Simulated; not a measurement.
## Band-structure calculation of FeAsS (part 1 of 2)

System: FeAsS (P2₁/c, 12 atoms in the cell).
Method: DFT, r2SCAN, plane waves, PAW, no spin polarisation.

The structure derives from a Materials Project entry. The geometry comes from this level: r2SCAN. Figures and captions count atoms from 1; the log counts them from 0 in places.

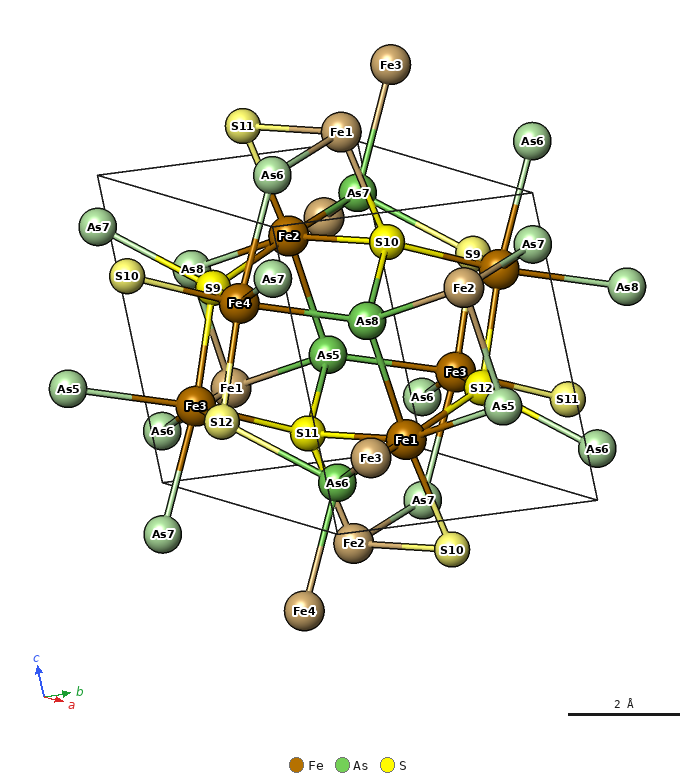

**Figure 1.** The input geometry (ball-and-stick view of the cell of the calculation, seen at an oblique angle; neighbours outside the cell are drawn fainter; atoms are numbered from 1 in the order of the input). Near neighbours in the crystal (not all of them lie inside the picture): Fe has 3 As at 2.37 to 2.40 Å and 3 S at 2.18 to 2.21 Å; As has 3 Fe at 2.37 to 2.40 Å and 1 S at 2.37 Å; S has 1 As at 2.37 Å and 3 Fe at 2.18 to 2.21 Å.

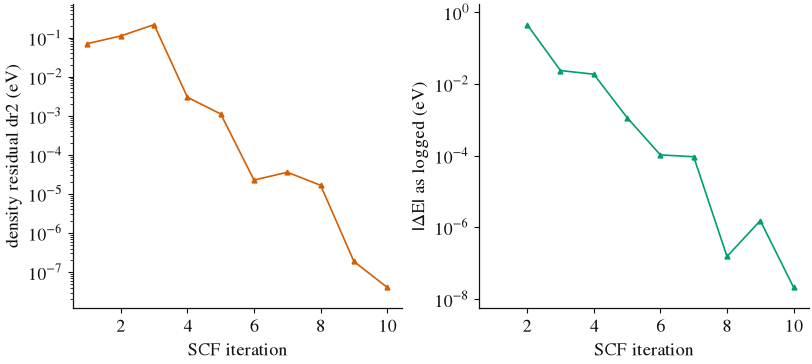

**Figure 2.** Convergence of the self-consistent field: density residual dr2 and size of the energy change against the SCF iteration. The residual falls almost steadily, with no more than small rises.

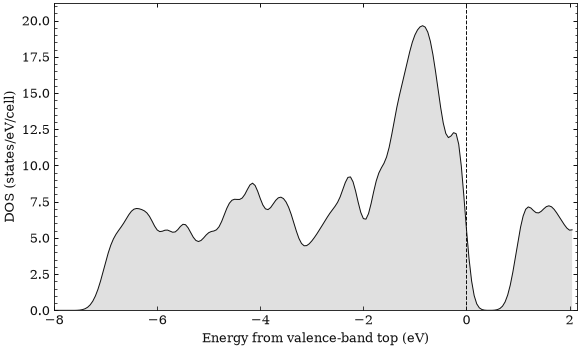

**Figure 3.** Density of states (the curve is built from the levels of the k mesh with Gaussians 0.3 eV wide, which also blur the band edges), with energies from the valence-band top. There is a gap of 0.83 eV on the k-point mesh. The curves stop near 2.1 eV above the Fermi level, where the computed bands end. Small ripples come from the finite k-point mesh.

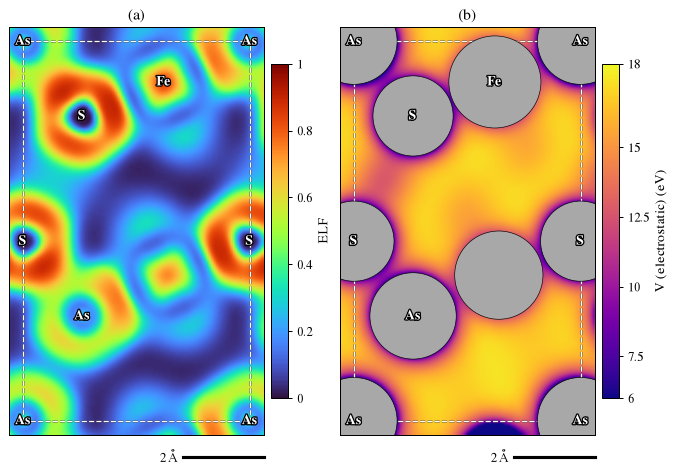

**Figure 4.** (a) ELF; (b) electrostatic potential (local pseudopotential plus Hartree) felt by an electron on the (101) plane of the conventional cell. Grey discs, where drawn, cover atomic cores. As–S (2.37 Å): the ELF peaks at about 0.90 between the atoms, as expected for localised, shared-pair bonding. Fe–As (2.37 Å): the ELF peaks at about 0.75 between the atoms (a covalent bond). The strong features right at Fe lie inside the PAW spheres (semicore, d or f shells) and say nothing about bonding. Outside the cores the potential energy rises away from the atoms and is highest about 1.9 Å from the nearest atoms; outside the discs it spans about 11 eV, and its zero is arbitrary. The plotted fields are those of the smooth pseudo-waves, so they aren't physical inside the PAW spheres.

The input that produced these results follows, with the program's output.

**Input file**
```yaml
crystal:
  lattice:
    - [5.6972896495, 0.0, -0.0023033478]
    - [0.0, 5.6429907031, 0.0]
    - [-2.1129083828, 0.0, 5.309891715]
  atoms:
    - { symbol: Fe, position: [0.7126348809, 0.5086869518, 0.2037555603] }
    - { symbol: Fe, position: [0.2873651191, 0.4913130482, 0.7962444397] }
    - { symbol: Fe, position: [0.2873651191, 0.0086869518, 0.2962444397] }
    - { symbol: Fe, position: [0.7126348809, 0.9913130482, 0.7037555603] }
    - { symbol: As, position: [0.1472490785, 0.6304108237, 0.3712224778] }
    - { symbol: As, position: [0.8527509215, 0.1304108237, 0.1287775222] }
    - { symbol: As, position: [0.1472490785, 0.8695891763, 0.8712224778] }
    - { symbol: As, position: [0.8527509215, 0.3695891763, 0.6287775222] }
    - { symbol: S, position: [0.3476990426, 0.1303247416, 0.6776418045] }
    - { symbol: S, position: [0.6523009574, 0.6303247416, 0.8223581955] }
    - { symbol: S, position: [0.3476990426, 0.3696752584, 0.1776418045] }
    - { symbol: S, position: [0.6523009574, 0.8696752584, 0.3223581955] }
kpoints:
  mp_grid: { grid: [6, 4, 6] }
  band_path:
    path:
      - [0.0, 0.0, 0.0]
      - [0.0, 0.5, 0.0]
      - [0.0, 0.5, 0.5]
      - [0.0, 0.0, 0.5]
      - [-0.5, 0.0, 0.5]
      - [-0.5, 0.5, 0.5]
      - [-0.5, 0.5, 0.0]
      - [-0.5, 0.0, 0.0]
      - [0.1666666667, 0.25, 0.0]
    npoints: 1
hamiltonian:
  xc: r2scan
scf:
  occupations: { method: fixed }
  n_extra_bands: 7
output:
  forces: true
  stress: true
  eigenvalues: true
  write_density: true
  write_potential: true
  elf: true
  volumetric_format: npy
```

Launch command:
```bash
dft run input.yaml --threads 4 --pin off --max-ram 7372MiB --backend cpu --events-out ev --progress --plain --runs-dir out
```

**Output**
```
scf.n_extra_bands = 7 over 74 filled bands (N_el = 148.0): the run solves 81 bands
Engine: dft, x86_64-unknown-linux-gnu
Pseudopotentials: kind: paw
Pseudopotential: Fe, paw, valence charge 16, recommended cutoff 500 eV (meta_gga), Fe.paw
Pseudopotential: As, paw, valence charge 15, recommended cutoff 500 eV (meta_gga), As.paw
Pseudopotential: S, paw, valence charge 6, recommended cutoff 500 eV (meta_gga), S.paw
Functional definition: r2SCAN
  parameter k0 = 0.174
  parameter k1 = 0.065
  parameter a1 = 4.9479
  exchange = r2scan_x(k0 = k0, k1 = k1, a1 = a1)
  correlation = r2scan_c
Crystal: 12 atoms, lattice volume = 170.684 Å³
Basis set: ecut = 500 eV, 4357 PW (Γ), exchange–correlation on 180×180×180 points (64 copies of the dense FFT grid, shifted against one another)
Bands: 81, of which v1, the nominal top of the filled ones, is band 74 counted from 1 (73 counted from 0)
Symmetry: 4 space group operations
Space group: P21/c (ITA 14), of the structure as read, at distance tolerance 5.5e-5 Å
k-points: 60 of 144
Non-local potential: Fe, projectors of the file, l = 0: 3, l = 1: 2, l = 2: 3, l = 3: 1
Non-local potential: As, projectors of the file, l = 0: 2, l = 1: 2, l = 2: 3, l = 3: 1
Non-local potential: S, projectors of the file, l = 0: 2, l = 1: 2, l = 2: 2
PAW form: soft (Blöchl's): semilocal exchange-correlation on the pseudo side does not see the compensation charge
PAW frozen core: Fe, regenerated for the run's functional (the file was generated under x = pbe(κ = 0.804, μ = 0.2195149727645171), c = pbe(β = 0.06672455060314922))
PAW frozen core: As, regenerated for the run's functional (the file was generated under x = pbe(κ = 0.804, μ = 0.2195149727645171), c = pbe(β = 0.06672455060314922))
PAW frozen core: S, regenerated for the run's functional (the file was generated under x = pbe(κ = 0.804, μ = 0.2195149727645171), c = pbe(β = 0.06672455060314922))
PAW one-centre angular grid: Fe, 590 points (default); XC on 160 Gauss nodes
PAW one-centre angular grid: As, 590 points (default); XC on 160 Gauss nodes
PAW one-centre angular grid: S, 302 points (default); XC on 160 Gauss nodes
Initial density: superposition of atomic densities (neutral atoms: chi_scale 0, normalization atom), corrected by the library's trained network
Initial wavefunctions: pseudopotential atomic-orbital guess
Functional: x = r2scan, c = r2scan; τ floored in thin density (d = 2e-4 eV/Å³)
SCF iter   1: F=—  HF=-41029.046905 eV  |F-HF|=—  |Δ(HF+E_count)|=         —  Δρ=9.26e-3  dr2=6.99e-2  dr2_τ=2.91e-1  ethr=1.77e-3  ⟨swp⟩=4.7  Hψ=15557  notcnv=0  defer=269
preconditioner: auto → Resta (q_TF=auto, 2.664 Å⁻¹)  ε∞=13.7  [insulator: Δε(μ)=0.837 eV  Ē_g=6.942 eV  n_scr=66 (ndim 8)  ℏωp=24.8 eV  f_vac=0.000  ε∞_Penn≈13.7]
SCF iter   2: F=—  HF=-41029.493221 eV  |F-HF|=—  |Δ(HF+E_count)|=   4.46e-1  Δρ=9.69e-3  dr2=1.10e-1  dr2_τ=1.53e-3  ethr=4.72e-5  ⟨swp⟩=3.0  Hψ=10646  notcnv=0  defer=293
SCF iter   3: F=—  HF=-41029.516613 eV  |F-HF|=—  |Δ(HF+E_count)|=   2.34e-2  Δρ=1.20e-2  dr2=2.14e-1  dr2_τ=3.07e-3  ethr=4.72e-5  ⟨swp⟩=3.0  Hψ=9273  notcnv=0  defer=300
SCF iter   4: F=—  HF=-41029.498159 eV  |F-HF|=—  |Δ(HF+E_count)|=   1.85e-2  Δρ=1.92e-3  dr2=2.97e-3  dr2_τ=2.87e-4  ethr=4.72e-5  ⟨swp⟩=2.9  Hψ=6606  notcnv=0  defer=288
SCF iter   5: F=—  HF=-41029.499304 eV  |F-HF|=—  |Δ(HF+E_count)|=   1.14e-3  Δρ=8.11e-4  dr2=1.11e-3  dr2_τ=2.93e-5  ethr=2.01e-6  ⟨swp⟩=2.1  Hψ=7264  notcnv=0  defer=300
SCF iter   6: F=—  HF=-41029.499408 eV  |F-HF|=—  |Δ(HF+E_count)|=   1.04e-4  Δρ=1.58e-4  dr2=2.26e-5  dr2_τ=2.50e-6  ethr=7.50e-7  ⟨swp⟩=2.0  Hψ=6880  notcnv=0  defer=257
SCF iter   7: F=—  HF=-41029.499315 eV  |F-HF|=—  |Δ(HF+E_count)|=   9.25e-5  Δρ=1.45e-4  dr2=3.58e-5  dr2_τ=2.65e-7  ethr=1.53e-8  ⟨swp⟩=2.0  Hψ=9250  notcnv=0  defer=136
SCF iter   8: F=—  HF=-41029.499316 eV  |F-HF|=—  |Δ(HF+E_count)|=   1.53e-7  Δρ=9.78e-5  dr2=1.66e-5  dr2_τ=2.90e-7  ethr=1.53e-8  ⟨swp⟩=1.0  Hψ=4731  notcnv=0  defer=136
SCF iter   9: F=—  HF=-41029.499314 eV  |F-HF|=—  |Δ(HF+E_count)|=   1.53e-6  Δρ=1.13e-5  dr2=1.87e-7  dr2_τ=4.84e-9  ethr=1.12e-8  ⟨swp⟩=2.0  Hψ=6021  notcnv=0  defer=138
SCF iter  10: F=-41029.499314 eV  HF=-41029.499314 eV  |F-HF|=3.38e-8  |Δ(HF+E_count)|=   2.10e-8  Δρ=4.30e-6  dr2=4.05e-8  dr2_τ=3.63e-10  ethr=6.76e-11  ⟨swp⟩=14.2  Hψ=36649  notcnv=0
SCF 1 converged in 10 iterations: F = -41029.499314 eV  dr2 = 4.05e-8
  greatest PAW one-centre occupation: 1.001 electrons in one spin orbital (limit 2), on the Fe atom at site 3 (counted from 0), in its partial waves of l = 1
NSCF: frozen V_eff on 9 k-points
SCF converged after 10 iterations
Free energy (F): -41029.499314 eV
Harris-Foulkes:  -41029.499314 eV  (|F-HF|=3.38e-8)
Internal energy: -41029.499314 eV  (E = F + TS)
E sigma→0 (E₀):  -41029.499314 eV
Fermi energy:    13.542795 eV
--- Per-component energies (eV) ---
  E_band       = -1835.942175
  E_kinetic    = 2280.050452
  E_local      = -17272.180626  (includes V_loc(G=0)·N_el)
  E_nonlocal   = -1702.902766
  E_hartree    = 8294.370811
  E_xc         = -1129.999678
  E_vxc        = -1408.388440  (∫ρ·V_xc dr)
  E_paw        = -15331.644827  (= ΣΔE_a)
  E_vpaw       = -406.081249  (= ΣTr[D̂ρ^β])
  E_aug_tail   = 0.000998  (compensation charges beyond the density's cutoff)
  E_vtau       = 84.836179  (kinetic-family band-sum trace: ∫τ·v_τ [+ j·A + Jᵃ·Aᵃ] dr)
  E_ewald      = -16159.767080
  E_core_change = -7.426598  (= ΣΔE_core)
  E_smearing   = -0.000000  (= −TS)
  E_closure    = 0.000000  (closes the sum)
  Σ components = -41029.499314   (vs F -41029.499314, Δ=0.00e0)
--- Forces (eV/Å), atoms counted from 1 ---
  atom   1  Fe     0.00175382     0.00081879     0.00123380
  atom   2  Fe    -0.00175382    -0.00081879    -0.00123380
  atom   3  Fe    -0.00175382     0.00081879    -0.00123380
  atom   4  Fe     0.00175382    -0.00081879     0.00123380
  atom   5  As    -0.00126976    -0.00021953     0.00023020
  atom   6  As     0.00126976    -0.00021953    -0.00023020
  atom   7  As    -0.00126976     0.00021953     0.00023020
  atom   8  As     0.00126976     0.00021953    -0.00023020
  atom   9  S      0.00203324    -0.00057549    -0.00488520
  atom  10  S     -0.00203324    -0.00057549     0.00488520
  atom  11  S      0.00203324     0.00057549    -0.00488520
  atom  12  S     -0.00203324     0.00057549     0.00488520
  max |Σ_I F_I| component: 8.67e-19 eV/Å
--- Stress (GPa, compression-positive) ---
       -0.000364       0.000000       0.000466
        0.000000      -0.006006      -0.000000
        0.000464      -0.000000      -0.019180
  P = ⅓ Tr σ = -0.0085 GPa (-0.085 kbar)
```

The r2SCAN single point behind this (12 atoms in its input) took 60 s of wall time on 4 threads of AMD EPYC 7R43 (Zen 3), with a peak memory of 1.6 GiB. The host was shared with other jobs. The program was a development build.
